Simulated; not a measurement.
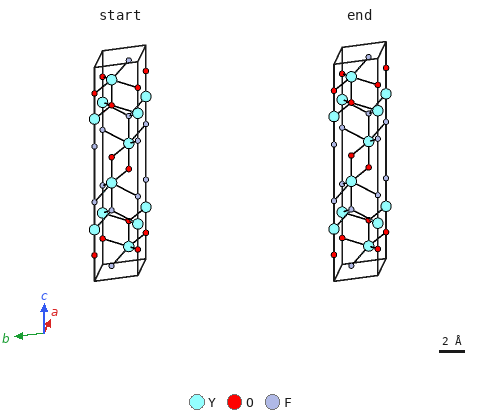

The structure of crystalline YOF (set up in R-3m) before (left) and after (right) a relaxation, at one scale.

The picture is a ball-and-stick view of the conventional cell (3 times the calculation's cell), seen from a free direction. Lengths and directions refer to the drawn axes.

Case: relaxed under PBE.

The calculation used an electronic-structure code, DFT PBE, scalar-relativistic, plane waves, PAW.

Input
```yaml
crystal:
  lattice:
    - [1.8870190737, 1.0894709701, 6.2733191478]
    - [-1.8870190737, 1.0894709701, 6.2733191478]
    - [0.0, -2.1789419403, 6.2733191478]
  atoms:
    - { symbol: "Y", position: [0.2412645579, 0.2412645579, 0.2412645579] }
    - { symbol: "Y", position: [0.7587354421, 0.7587354421, 0.7587354421] }
    - { symbol: O, position: [0.1215333186, 0.1215333186, 0.1215333186] }
    - { symbol: O, position: [0.8784666814, 0.8784666814, 0.8784666814] }
    - { symbol: F, position: [0.3698547288, 0.3698547288, 0.3698547288] }
    - { symbol: F, position: [0.6301452712, 0.6301452712, 0.6301452712] }
basis:
  ecutwfc: 420
kpoints:
  mp_grid: { grid: [6, 6, 6] }
hamiltonian:
  xc: pbe
scf:
  occupations: { method: fixed }
output:
  forces: true
  stress: true
  eigenvalues: true
relax:
  adjacent_minimum: "off"
  f_tol: 0.001
  max_steps: 60
  cell: { stress_tol: 0.01 }
```

Run as
```bash
dft run input.yaml --threads 2 --pin off --max-ram 7168MiB --backend cpu --events-out ev --progress --plain --runs-dir out
```

**Describe what moved and what it gained.**

The largest moves relative to the cell, 0.009 Å, are those of Y1 and Y2. Y1 goes along −c. Largest moves by element: Y 0.009 Å, O 0.005 Å, F 0.004 Å. Cell: a = b 3.774 → 3.820 Å (+1.2 %), c 18.820 → 19.109 Å (+1.5 %). Volume +4.0 %. Some distances before and after: Y1–F5 2.420 → 2.470 Å, Y1–Y2 3.554 → 3.591 Å, Y1–F6 2.417 → 2.449 Å, Y1–O4 2.248 → 2.275 Å. The space group stays R-3m (No. 166). Over 8 accepted moves (11 points after the start) the energy falls by 8.7 meV per atom. Largest force component: 0.04 eV/Å at the start, under 0.0001 eV/Å at the end. The pressure goes from 5.66 to 0.00 GPa. The SCF was repeated 3 times at an unchanged geometry on a basis and grid sized afresh for the cell, which shifted the energy by 2.2 meV per atom at most.

The PBE cell relaxation behind this (6 atoms in its input) took 9.7 s of wall time on 2 threads of AMD EPYC 9R45 (Zen 5), with a peak memory of 0.46 GiB. The host was shared with other jobs. The program was a development build.
